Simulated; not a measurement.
## Two runs on Li$_{8}$Nb$_{8}$O$_{23}$F

System: Li$_{8}$Nb$_{8}$O$_{23}$F (defect cell, 40 atoms in the cell).
Method of the first run: DFT PBE, scalar-relativistic, plane waves, PAW, spin-polarised.

The structure derives from an entry of the Crystallography Open Database. Text and figures count atoms from 1; the logs count them from 0 in places.

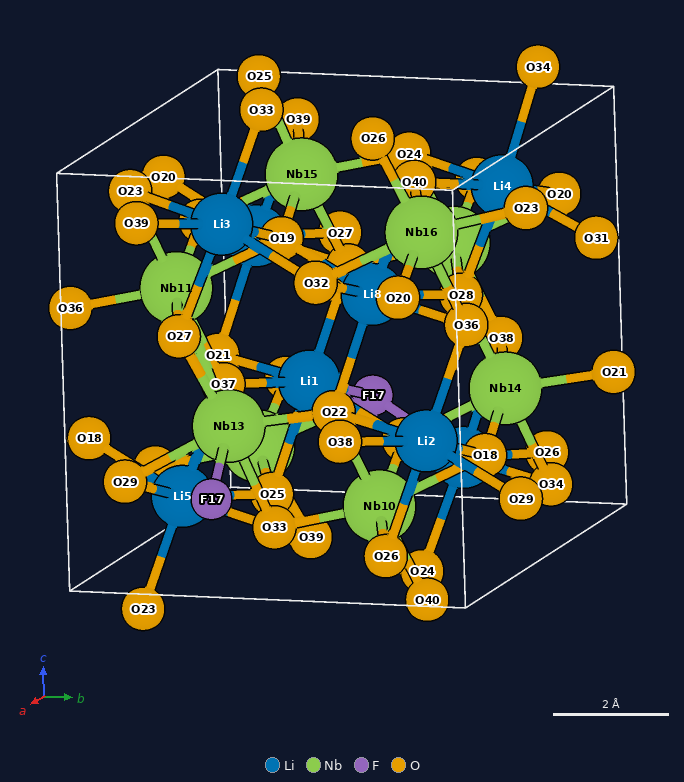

Figure 1. The structure as given in the input (ball-and-stick view of the cell of the calculation, seen slightly off an axis; bonded neighbours outside the cell are drawn too; atoms are numbered from 1 in the order of the input). An atom can appear more than once, as a periodic image.

### Input file, the first run
```yaml
crystal:
  lattice:
    - [-5.212, -3.00915, 4.785333]
    - [5.212, -3.00915, 4.785333]
    - [0.0, 6.018299, 4.785333]
  atoms:
    - { symbol: Li, position: [0.3590137693, 0.3563246138, 0.357533512] }
    - { symbol: Li, position: [0.8580163896, 0.854761616, 0.3588970933] }
    - { symbol: Li, position: [0.8629447149, 0.3565479483, 0.8587222412] }
    - { symbol: Li, position: [0.3628646532, 0.8610739306, 0.8468595079] }
    - { symbol: Li, position: [0.6300048763, 0.1385209173, 0.1402348707] }
    - { symbol: Li, position: [0.1463225751, 0.6515654688, 0.1340740022], spin: 0.2 }
    - { symbol: Li, position: [0.1422277876, 0.1430590538, 0.6430138824] }
    - { symbol: Li, position: [0.6463225191, 0.6416730814, 0.6483070408] }
    - { symbol: Nb, position: [0.1503400525, 0.1352910256, 0.1409415815], spin: 0.2 }
    - { symbol: Nb, position: [0.6463206487, 0.6431412985, 0.1412618888] }
    - { symbol: Nb, position: [0.6541760613, 0.1497266564, 0.645577356], spin: 0.16 }
    - { symbol: Nb, position: [0.1415321418, 0.6422408972, 0.6467299391] }
    - { symbol: Nb, position: [0.8254266604, 0.3427443643, 0.3657180111], spin: 0.19 }
    - { symbol: Nb, position: [0.3592330092, 0.8517895688, 0.3604907694] }
    - { symbol: Nb, position: [0.3568172288, 0.3518477434, 0.8519467268] }
    - { symbol: Nb, position: [0.8549165658, 0.8576941666, 0.8572524277] }
    - { symbol: F, position: [0.0853492535, 0.4014937763, 0.2573156469], spin: 0.2 }
    - { symbol: O, position: [0.5862524147, 0.8891988992, 0.2585569749] }
    - { symbol: O, position: [0.5871454334, 0.3921664661, 0.7578002124] }
    - { symbol: O, position: [0.0847403357, 0.8890363988, 0.7594748742] }
    - { symbol: O, position: [0.2576171301, 0.0845081686, 0.3839551587] }
    - { symbol: O, position: [0.7554827377, 0.5802549941, 0.3907039744] }
    - { symbol: O, position: [0.7524674202, 0.0815594276, 0.8991864865] }
    - { symbol: O, position: [0.2560030166, 0.5836664742, 0.8860298933] }
    - { symbol: O, position: [0.3820385501, 0.2619887954, 0.0891457926] }
    - { symbol: O, position: [0.8894777216, 0.7563438076, 0.0868153806] }
    - { symbol: O, position: [0.8978813093, 0.2536318102, 0.5945611906] }
    - { symbol: O, position: [0.3923495058, 0.7601701024, 0.5888484492] }
    - { symbol: O, position: [0.9206956832, 0.1155824505, 0.2467426336] }
    - { symbol: O, position: [0.4144823548, 0.6128484732, 0.2422384086] }
    - { symbol: O, position: [0.413997057, 0.1163840654, 0.7454866858] }
    - { symbol: O, position: [0.9124438719, 0.6101491521, 0.7409398935] }
    - { symbol: O, position: [0.7423120394, 0.4159235027, 0.105193151] }
    - { symbol: O, position: [0.2407213846, 0.9103143975, 0.1035086889] }
    - { symbol: O, position: [0.2422640009, 0.414788562, 0.607765346] }
    - { symbol: O, position: [0.7454051553, 0.91821547, 0.6110640809] }
    - { symbol: O, position: [0.5968649496, 0.2375098601, 0.4044287561], spin: 0.05 }
    - { symbol: O, position: [0.1134579061, 0.7426932825, 0.4157755255] }
    - { symbol: O, position: [0.1081595854, 0.2428315768, 0.9171511297] }
    - { symbol: O, position: [0.6108831431, 0.741968629, 0.91273197] }
magnetization:
  spin_polarized: true
basis:
  ecutwfc: 420
  fft_grid_basis: typed
kpoints:
  mp_grid: { grid: [3, 3, 3] }
hamiltonian:
  xc: pbe
  pseudopotentials: { kind: paw }
scf:
  occupations: { method: gaussian, width: 0.05 }
output:
  forces: true
  stress: false
  eigenvalues: true
  bader: true
  write_density: true
  volumetric_format: npy
  populations: true
```

Launched with:
```bash
dft run input.yaml --threads 4 --pin off --max-ram 10240MiB --backend cpu --events-out ev --progress --plain --runs-dir out
```

Hardware: 4 threads of Intel Xeon (Granite Rapids), 32 GiB of memory available, shared host.

### Output, shortened to warnings, some set-up lines, iterations and results (the first run)
```
Basis set: ecut = 420 eV, 8769 PW (Γ), exchange–correlation on 108×108×108 points (8 copies of the dense FFT grid, shifted against one another)
Symmetry: 1 space group operations
k-points: 14 of 27 (time reversal used)
Initial density: superposition of atomic densities (chi_scale 0.1, normalization cell, long waves kept (reshape's long-wave potential 0.28 eV rms))
[...]
SCF iter   1: F=—  HF=-51964.264768 eV  |F-HF|=—  |Δ(HF+E_count)|=         —  Δρ=5.30e-2 (↑5.30e-2 ↓4.97e-2)  dr2=5.14e1  dr2_m=1.45e-1  M=1.000 μB ∫|m|=1.079 μB  β_m=0.30  …
SCF iter   2: F=—  HF=-51956.625786 eV  |F-HF|=—  |Δ(HF+E_count)|=    7.64e0  Δρ=2.44e-2 (↑2.44e-2 ↓2.27e-2)  dr2=1.08e1  dr2_m=7.27e-2  M=1.000 μB ∫|m|=1.076 μB  β_m=0.39  …
SCF iter   3: F=—  HF=-51956.311461 eV  |F-HF|=—  |Δ(HF+E_count)|=   3.14e-1  Δρ=1.37e-2 (↑1.32e-2 ↓1.37e-2)  dr2=2.63e0  dr2_m=2.37e-2  M=1.000 μB ∫|m|=1.082 μB  β_m=0.66  …
SCF iter   4: F=—  HF=-51957.450822 eV  |F-HF|=—  |Δ(HF+E_count)|=    1.14e0  Δρ=3.94e-3 (↑3.94e-3 ↓3.68e-3)  dr2=2.18e-1  dr2_m=1.72e-3  M=1.000 μB ∫|m|=1.098 μB  β_m=0.67  …
SCF iter   5: F=—  HF=-51957.454835 eV  |F-HF|=—  |Δ(HF+E_count)|=   4.01e-3  Δρ=1.99e-3 (↑1.99e-3 ↓1.90e-3)  dr2=7.10e-2  dr2_m=3.39e-4  M=1.000 μB ∫|m|=1.101 μB  β_m=0.67  …
[... 6 lines ...]
SCF iter  12: F=—  HF=-51957.471874 eV  |F-HF|=—  |Δ(HF+E_count)|=   3.99e-7  Δρ=7.01e-6 (↑7.01e-6 ↓6.96e-6)  dr2=8.99e-7  dr2_m=4.56e-9  M=1.000 μB ∫|m|=1.101 μB  β_m=0.77  …
SCF iter  13: F=—  HF=-51957.471875 eV  |F-HF|=—  |Δ(HF+E_count)|=   3.54e-7  Δρ=3.44e-6 (↑3.44e-6 ↓3.37e-6)  dr2=2.38e-7  dr2_m=4.78e-10  M=1.000 μB ∫|m|=1.101 μB  β_m=0.76  …
SCF iter  14: F=—  HF=-51957.471875 eV  |F-HF|=—  |Δ(HF+E_count)|=   6.64e-8  Δρ=1.65e-6 (↑1.65e-6 ↓1.59e-6)  dr2=4.29e-8  dr2_m=1.02e-10  M=1.000 μB ∫|m|=1.101 μB  β_m=0.71  …
SCF iter  15: F=-51957.471875 eV  HF=-51957.471875 eV  |F-HF|=3.06e-9  |Δ(HF+E_count)|=   2.00e-8  Δρ=7.62e-7 (↑7.62e-7 ↓6.23e-7)  dr2=1.21e-8  dr2_m=1.47e-10  M=1.000 μB …
SCF 1 converged in 15 iterations: F = -51957.471875 eV  dr2 = 1.21e-8
SCF converged after 15 iterations
Magnetization: 1.0000 μB (137.0000 up, 136.0000 down)
Absolute magnetization: 1.1070 μB (∫|ρ↑−ρ↓|, with the PAW one-centre terms)
Spin contamination: 0.0024 ħ² per cell (⟨S²⟩ above its minimum at these occupations)
Per-site moments (μB) at R_I (Å): [(0.0012504353582408801, 0.834427101265291), (0.00018498137243061887, 0.8808447270590923), (0.00025135891864622737, 0.8581271289774719), (5.6618733555719286e-5, 0.8695024842629756), (0.0005979559739246837, 0.8549271114415923), (0.00010585432338812934, …
Free energy (F): -51957.471875 eV
Harris-Foulkes:  -51957.471875 eV  (|F-HF|=3.06e-9)
Internal energy: -51957.471875 eV  (E = F + TS)
E sigma→0 (E₀):  -51957.471875 eV
Fermi energy:    9.749570 eV
--- Per-component energies (eV) ---
  E_band       = -2306.422972
  E_kinetic    = 7573.566388
  E_local      = -19077.357554  (includes V_loc(G=0)·N_el)
  E_nonlocal   = 1831.074513
  E_hartree    = 6646.679878
  E_xc         = -3277.068389
  E_vxc        = -4093.542814  (∫ρ·V_xc dr)
  E_paw        = -28578.218444  (= ΣΔE_a)
  E_vpaw       = -1833.582688  (= ΣTr[D̂ρ^β])
  E_aug_tail   = 0.058479  (compensation charges beyond the density's cutoff)
[...]
```

For the second run the input was changed thus:
```diff
+total_charge: 1
```

Predict how the results change.

The total energies belong to different systems, so their difference says nothing on which is more stable or more accurate. The gap on the mesh goes from 0.49 to 2.52 eV. The net moment of the cell goes from 1.00 to 0.00 μB. The largest force goes from 0.043 to 3.713 eV/Å. A charged cell is computed with a uniform neutralising background, so its energy and pressure depend on the cell and aren't those of a real crystal. The number of SCF iterations is the same.

### Output, shortened to warnings, some set-up lines, iterations and results (the second run)
```
WARN: the starting moments were not kept: the SCF closed with an absolute magnetisation of 1.2e-6 μB, where they sum to 1 μB in size (6 sites). That is at most 0.1 of that sum. Measured as dr2_m measures the in/out step, that magnetisation stands 6.2e-14 eV from none, at or under the dr2_threshold of 1.0e-7 eV: it is no larger than a step whose dr2_m would equal this threshold. The system may …
Basis set: ecut = 420 eV, 8769 PW (Γ), exchange–correlation on 108×108×108 points (8 copies of the dense FFT grid, shifted against one another)
Symmetry: 1 space group operations
k-points: 14 of 27 (time reversal used)
Initial density: superposition of atomic densities (chi_scale 0.1, normalization cell, long waves kept (reshape's long-wave potential 0.28 eV rms))
[...]
SCF iter   1: F=—  HF=-51973.924651 eV  |F-HF|=—  |Δ(HF+E_count)|=         —  Δρ=5.40e-2 (↑5.40e-2 ↓5.07e-2)  dr2=5.25e1  dr2_m=5.63e-2  M=0.000 μB ∫|m|=0.127 μB  β_m=0.30  …
SCF iter   2: F=—  HF=-51966.051767 eV  |F-HF|=—  |Δ(HF+E_count)|=    7.87e0  Δρ=2.47e-2 (↑2.47e-2 ↓2.34e-2)  dr2=1.13e1  dr2_m=3.47e-2  M=0.000 μB ∫|m|=0.089 μB  β_m=0.39  …
SCF iter   3: F=—  HF=-51965.524231 eV  |F-HF|=—  |Δ(HF+E_count)|=   5.28e-1  Δρ=1.40e-2 (↑1.35e-2 ↓1.40e-2)  dr2=2.87e0  dr2_m=9.27e-3  M=0.000 μB ∫|m|=0.055 μB  β_m=0.67  …
SCF iter   4: F=—  HF=-51966.670186 eV  |F-HF|=—  |Δ(HF+E_count)|=    1.15e0  Δρ=4.14e-3 (↑4.13e-3 ↓4.14e-3)  dr2=2.40e-1  dr2_m=5.33e-5  M=0.000 μB ∫|m|=0.009 μB  β_m=0.65  …
SCF iter   5: F=—  HF=-51966.655312 eV  |F-HF|=—  |Δ(HF+E_count)|=   1.49e-2  Δρ=1.84e-3 (↑1.83e-3 ↓1.84e-3)  dr2=6.75e-2  dr2_m=1.98e-5  M=0.000 μB ∫|m|=0.004 μB  β_m=0.68  …
[... 6 lines ...]
SCF iter  12: F=—  HF=-51966.678031 eV  |F-HF|=—  |Δ(HF+E_count)|=   1.23e-6  Δρ=9.28e-6 (↑9.10e-6 ↓9.28e-6)  dr2=1.52e-6  dr2_m=2.18e-10  M=0.000 μB ∫|m|=0.000 μB  β_m=0.74  …
SCF iter  13: F=—  HF=-51966.678032 eV  |F-HF|=—  |Δ(HF+E_count)|=   3.42e-7  Δρ=3.83e-6 (↑3.83e-6 ↓3.76e-6)  dr2=3.09e-7  dr2_m=4.22e-11  M=0.000 μB ∫|m|=0.000 μB  β_m=0.74  …
SCF iter  14: F=—  HF=-51966.678032 eV  |F-HF|=—  |Δ(HF+E_count)|=   1.15e-7  Δρ=2.16e-6 (↑2.16e-6 ↓2.15e-6)  dr2=8.70e-8  dr2_m=3.23e-12  M=0.000 μB ∫|m|=0.000 μB  β_m=0.67  …
SCF iter  15: F=-51966.678032 eV  HF=-51966.678032 eV  |F-HF|=1.65e-9  |Δ(HF+E_count)|=   2.28e-8  Δρ=8.28e-7 (↑8.24e-7 ↓8.28e-7)  dr2=1.49e-8  dr2_m=5.13e-13  M=0.000 μB …
SCF 1 converged in 15 iterations: F = -51966.678032 eV  dr2 = 1.49e-8
WARN: the starting moments were not kept: the SCF closed with an absolute magnetisation of 1.2e-6 μB, where they sum to 1 μB in size (6 sites). That is at most 0.1 of that sum. Measured as dr2_m measures the in/out step, that magnetisation stands 6.2e-14 eV from none, at or under the dr2_threshold …
SCF converged after 15 iterations
Magnetization: 0.0000 μB (136.0000 up, 136.0000 down)
Absolute magnetization: 0.0000 μB (∫|ρ↑−ρ↓|, with the PAW one-centre terms)
Spin contamination: 0.0000 ħ² per cell (⟨S²⟩ above its minimum at these occupations)
[...]
```

### The two runs side by side

| quantity | the first run | the second run |
| --- | --- | --- |
| outcome | converged | converged |
| free energy per atom (eV) | −1298.9368 | −1299.1670 |
| gap on the mesh (eV) | 0.49 | 2.52 |
| net moment of the cell (μB) | 1.00 | 0.00 |
| absolute moment of the cell (μB) | 1.11 | 0.00 |
| largest force (eV/Å) | 0.043 | 3.713 |
| SCF iterations | 15 | 15 |
| irreducible k-points | 14 | 14 |
| plane waves at Γ | 8769 | 8769 |
| wall time (shared host) | 2.5 min | 2.5 min |

For the second run: Warnings: starting moments were lost or changed. The cell is charged and computed with a neutralising background, so its energy and pressure depend on the cell and aren't those of a real crystal.
